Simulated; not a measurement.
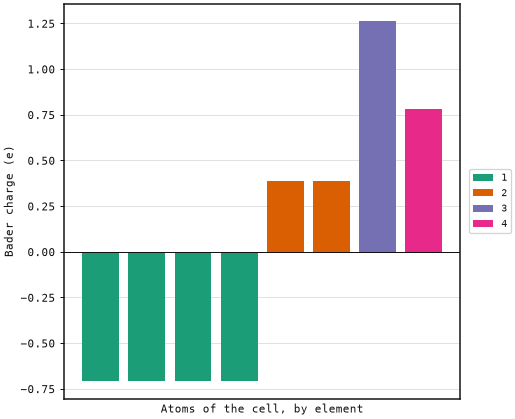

Bader charges of the atoms (positive: electrons lost).

Structure: FeAg₂SnS₄, space group I-42m (No. 121), 8 atoms in the cell, a database entry, rescaled.

Computed with an electronic-structure code: DFT with PBE, PAW plane waves, no spin polarisation, 7×7×6 k mesh.

Question: Which number is which element?

Answer: 1 is S; 2 is Ag; 3 is Sn; 4 is Fe. The Bader charges are Sn +1.26 e, Fe +0.78 e, Ag +0.39 e and S −0.70 e.

The atoms aren't at rest in this cell (largest force 2.1 eV/Å), so the relaxed material can differ.

The run behind this (8 atoms in its input) took 2.3 min (wall time) on one thread (processor not recorded). The program was a development build.
